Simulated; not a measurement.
GaP and related structures: several calculations on one system

## 1. Relaxation

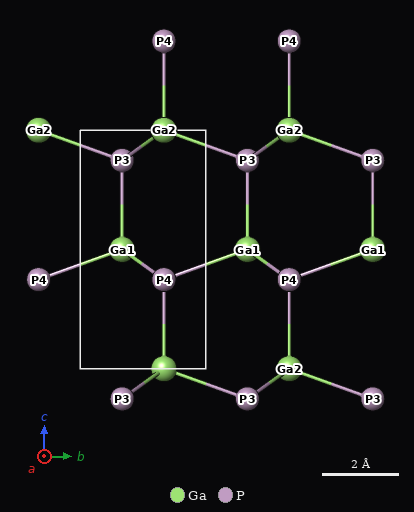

This is the input geometry for a relaxation of crystalline GaP (set up in P6_3mc). Style: ball-and-stick. Shown: the cell of the calculation, repeated 1 × 2 × 1 with one cell outlined, along the a axis.

The calculation used an electronic-structure code, DFT PBE, scalar-relativistic, plane waves, PAW.

Input file:
```yaml
crystal:
  lattice:
    - [3.8417188846, 0.0, 0.0]
    - [-1.9208594423, 3.3270261483, 0.0]
    - [0.0, 0.0, 6.33293273]
  atoms:
    - { symbol: Ga, position: [0.66666667, 0.33333333, 0.50005449] }
    - { symbol: Ga, position: [0.33333333, 0.66666667, 5.449e-05] }
    - { symbol: P, position: [0.66666667, 0.33333333, 0.87394551] }
    - { symbol: P, position: [0.33333333, 0.66666667, 0.37394551] }
basis:
  ecutwfc: 420
kpoints:
  mp_grid: { grid: [12, 12, 4] }
hamiltonian:
  xc: pbe
scf:
  occupations: { method: gaussian, width: 0.02 }
output:
  forces: true
  stress: true
  eigenvalues: true
relax:
  adjacent_minimum: "off"
  f_tol: 0.005
  max_steps: 80
  cell: { stress_tol: 0.05 }
```

Launched with:
```bash
dft run input.yaml --threads 4 --pin off --max-ram 9216MiB --backend cpu --events-out ev --progress --plain --runs-dir out
```

**Where does the relaxation end?**

After 2 accepted moves (3 points after the start) the energy has fallen by 4.7 meV per atom. The largest force component goes from 0.0028 to 0.0004 eV/Å. Pressure: 2.50 GPa at the start and 0.04 GPa at the end. At 1 point the geometry stayed and the basis and grid were re-selected for the new cell (energy shift of 0.2 meV per atom at most each time). No atom moves by more than 0.005 Å relative to the cell. The drawn cell changes as follows: a = b 3.842 → 3.881 Å (+1.0 %), c 6.333 → 6.394 Å (+1.0 %); the volume changes by +3.0 %. Some distances before and after: Ga1–P3 2.368 → 2.392 Å, Ga1–P4 2.357 → 2.381 Å. The space group stays P6_3mc (No. 186). Cost: 11 s on 4 threads of Arm Neoverse V2, on a shared host, peak memory 0.41 GiB.

After the run, drawn alike:

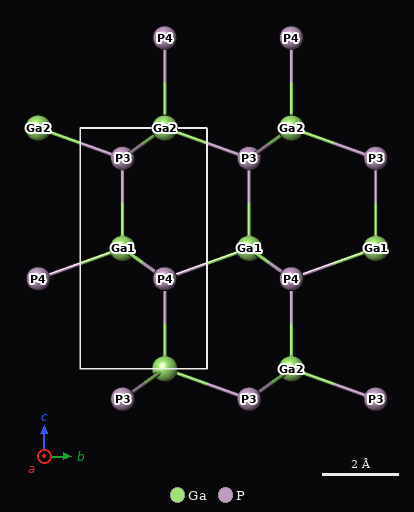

## 2. Relaxation

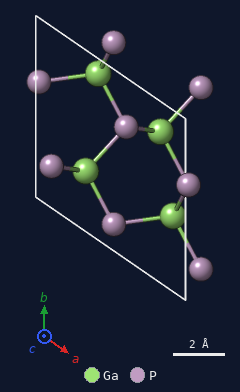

Starting structure of a defect cell of composition Ga8P7. A ball-and-stick model of the cell of the calculation, seen along the c axis.

Case: P vacancy, atoms relaxed.

Computed with DFT PBE, scalar-relativistic, plane waves, PAW.

Input file:
```yaml
crystal:
  lattice:
    - [1.9405487314, -3.3611289973, 6.3938253833]
    - [1.9405487314, -3.3611289973, -6.3938253833]
    - [3.8810974627, 6.7222579946, 0.0]
  atoms:
    - { symbol: Ga, position: [0.9166418364, 0.4166914969, 0.3333333333] }
    - { symbol: Ga, position: [0.4166418364, 0.9166914969, 0.3333333333] }
    - { symbol: Ga, position: [0.9166418364, 0.4166914969, 0.8333333333] }
    - { symbol: Ga, position: [0.4166418364, 0.9166914969, 0.8333333333] }
    - { symbol: Ga, position: [0.8333085031, 0.8333581636, 0.1666666667] }
    - { symbol: Ga, position: [0.3333085031, 0.3333581636, 0.1666666667] }
    - { symbol: Ga, position: [0.8333085031, 0.8333581636, 0.6666666667] }
    - { symbol: Ga, position: [0.3333085031, 0.3333581636, 0.6666666667] }
    - { symbol: P, position: [0.6036914969, 0.7296418364, 0.3333333333] }
    - { symbol: P, position: [0.1036914969, 0.2296418364, 0.8333333333] }
    - { symbol: P, position: [0.6036914969, 0.7296418364, 0.8333333333] }
    - { symbol: P, position: [0.5203581636, 0.1463085031, 0.1666666667] }
    - { symbol: P, position: [0.0203581636, 0.6463085031, 0.1666666667] }
    - { symbol: P, position: [0.5203581636, 0.1463085031, 0.6666666667] }
    - { symbol: P, position: [0.0203581636, 0.6463085031, 0.6666666667] }
basis:
  ecutwfc: 420
kpoints:
  mp_grid: { grid: [4, 4, 4] }
hamiltonian:
  xc: pbe
scf:
  occupations: { method: gaussian, width: 0.05 }
output:
  forces: true
  stress: true
  eigenvalues: true
  write_density: true
  write_potential: true
  elf: true
  volumetric_format: npy
relax:
  adjacent_minimum: "off"
  f_tol: 0.02
  max_steps: 50
```

Command:
```bash
dft run input.yaml --threads 4 --pin off --max-ram 9216MiB --backend cpu --events-out ev --progress --plain --runs-dir out
```

**What does the optimiser find from here?**

The largest move is that of Ga1, 0.10 Å along [1 −1 0]. By element the largest moves are Ga 0.10 Å, P 0.05 Å. The lattice vectors keep their values. Some distances before and after: Ga5–P13 2.392 → 2.433 Å, Ga5–P11 2.381 → 2.417 Å, Ga7–P15 2.392 → 2.414 Å, Ga1–P12 2.381 → 2.395 Å. Among the angles between lasting bonds that change: Ga6–P10–Ga8 109.2° → 112.4°, Ga1–P12–Ga6 109.8° → 112.9°, P10–Ga8–P14 109.8° → 107.3°. Over 3 geometry steps the energy falls by 62.0 meV per cell of the calculation. The largest force component goes from 0.32 to 0.0059 eV/Å.

Step by step:

```json
{"step": "0", "E − E(0), meV/atom": "0.00", "largest force component, eV/Å": "0.3248"}
{"step": "1", "E − E(0), meV/atom": "-3.78", "largest force component, eV/Å": "0.0992"}
{"step": "2", "E − E(0), meV/atom": "-4.12", "largest force component, eV/Å": "0.0234"}
{"step": "3", "E − E(0), meV/atom": "-4.13", "largest force component, eV/Å": "0.0059"}
```

The end point in the same view:

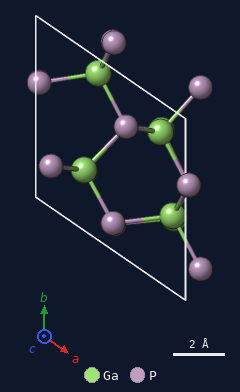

Limits of the set-up: the periodic images lie only 7.5 Å apart, so the values are limited by the cell's size.

## 3. Vacancy jump

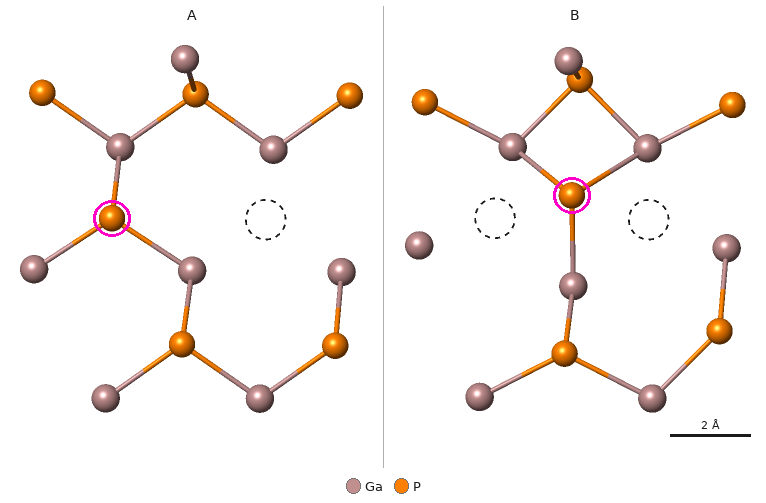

A vacancy jump of phosphorus in GaP (P6_3mc phase), in a neutral cell with 15 atoms, whose images lie 7.5 Å apart. One frame is the relaxed vacancy; in the other the neighbouring P atom (ringed) was set half-way along its jump of 3.88 Å and all atoms were relaxed in the symmetry of that start. Dashed circles mark empty sites. The picture is a ball-and-stick view of the slice 3.8 Å thick through the jump, out to 5.1 Å from its middle, seen across the jump.

The calculation used DFT PBE, scalar-relativistic, plane waves, PAW. Set-up: plane-wave cutoff 420 eV; k-point mesh 4 × 4 × 4; occupations gaussian; smearing width 0.05 eV; no spin polarisation; atoms relaxed in a fixed cell; force threshold 0.02 eV/Å.

Which frame is the half-way one, and how far apart are the two in energy?

Frame B is the half-way start after relaxation. It lies 1.78 eV above the relaxed vacancy. The atom stays half-way, bowed 0.59 Å off the straight line. The symmetry of the start was kept and can hold it there, so for a path with one hump at the middle this is the barrier or an upper bound to it. There it has 3 Ga as nearest neighbours, the closest at 2.32 Å. Both cells are metallic on the mesh.

Limits of the set-up: the periodic images lie only 7.5 Å apart, so the values are limited by the cell's size.
